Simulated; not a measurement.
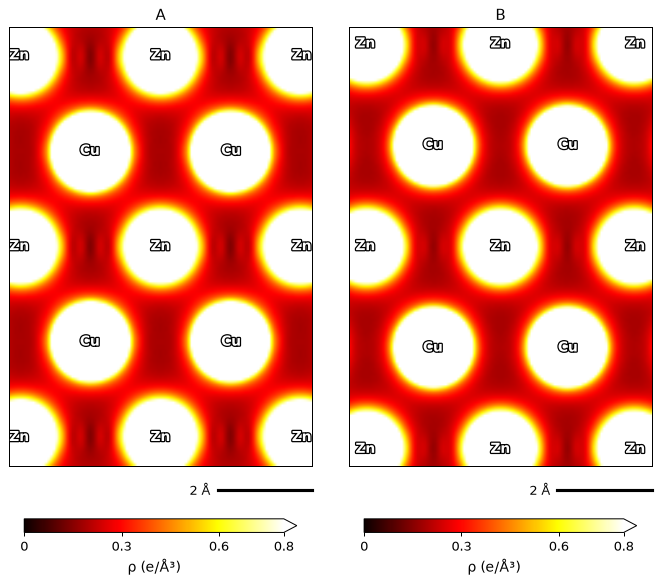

ZnCu. The valence pseudo-density of two cells that differ in size and shape, on the (110) plane of each (indices in the axes of the calculation cell), at one length scale and on one colour scale; one has 12.2 and the other 13.1 Å³ an atom.

Space group P4/mmm; computed without spin polarisation.

Computed with DFT PBEsol, scalar-relativistic, plane waves, PAW.

Q: Which is the denser cell? Describe the effect of the change.

A: Panel A is the smaller cell, by 7 % in volume. From the larger cell to the smaller, Zn–Cu goes from 2.58 to 2.51 Å, and the density at its midpoint from 0.26 to 0.29 e/Å³; the pressure goes from −8 to 1.2 GPa.

Timing: of two timed runs behind this (PBEsol single point), the shorter took 15 s of wall time and the longer 17 s, on one thread of Arm Neoverse V1. Shared hosts; development build.
